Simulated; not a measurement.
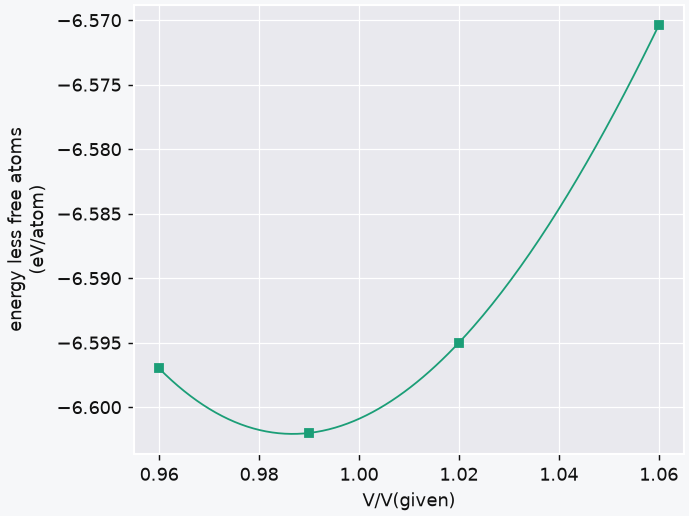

Plotted: energy less free atoms against V/V(given) for LaSe, space group Fm-3m (No. 225).

Structure:
```
CELL_PARAMETERS angstrom
0.00000 3.02400 3.02400
3.02400 0.00000 3.02400
3.02400 3.02400 0.00000
ATOMIC_POSITIONS crystal
La 0.00000 0.00000 0.00000
Se 0.50000 0.50000 0.50000
```

Computed with an electronic-structure code: periodic Kohn-Sham DFT of a crystal at fixed atoms, scaled to the stated factor times the given cell; pressure positive in compression, energy less spherical unpolarised free atoms. Level: PBEsol.

method all-electron LAPW; relativity scalar; k mesh 7×7×7; occupations Fermi–Dirac; smearing width 0.02 eV; basis error target 0.25 (meV/atom); nucleus Gaussian.

V(given) is 27.65 Å³/atom.

From this curve and the settings, what does the calculation give for the pressure at the same points?

The pressure falls from 2.253 GPa at V/V(given) 0.96 to −4.677 GPa at 1.06, and changes sign near 0.99.

```
V/V(given)  pressure (GPa)
      0.96           2.253
      0.99          -0.249
      1.02          -2.363
      1.06          -4.677
```

Note: no spin-orbit coupling on heavy atoms.

Time and hardware: 4 timed runs behind this (inputs of 2 atoms) needed 6.4 to 7.3 s of wall time each, on one thread of Intel Xeon 6975P-C (Granite Rapids). Launch command: `dft run input.yaml --threads 1 --pin off --max-ram 3072MiB --backend cpu --events-out ev --progress --plain --runs-dir out`. The hosts were shared with other jobs. The program was a development build.
